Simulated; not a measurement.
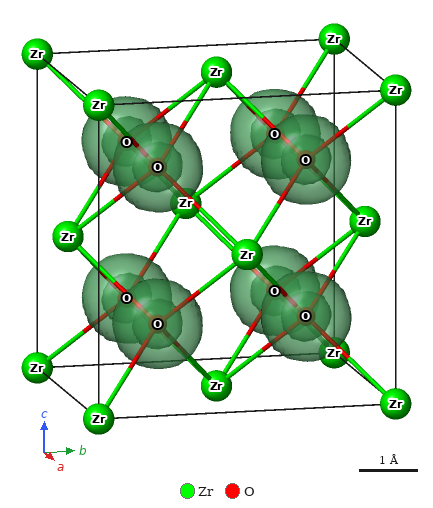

*ZrO₂. Isosurface of the ELF at 0.75 (green), seen slightly off an axis. Core shells and regions of very low density are left out. Sticks mark near contacts.*

Space group Fmmm; changed on purpose from its base cell (strain +e along x and -e along y -0.1100, strain +e along z and -e/2 along x and y +0.0400); computed pressure about 6 GPa in this cell.

These are results of DFT PBE, scalar-relativistic, plane waves, PAW, not measurements.

In a PAW calculation such maps are meaningful between the atoms, not at the nuclei.

Q: Where are the electrons localised?

A: At this value the surface marks out eight regions wrapped around O (the valence shell of each), counted in one cell of 12 atoms. Regions shared between cells count once. Profiles from the grid: Zr–O (2.23 Å): the ELF peaks at about 0.85 in the valence shell of O, 0.6 Å from its nucleus, and drops to about 0.20 between the two atoms (no localised pair shows between them).

Run time: the PBE single point behind this (3 atoms in its input) needed 3.9 s on one thread of Arm Neoverse V2. The command was `dft run input.yaml --threads 1 --pin off --max-ram 2048MiB --backend cpu --events-out ev --progress --plain --runs-dir out`. The host was shared with other jobs. The program was a development build.
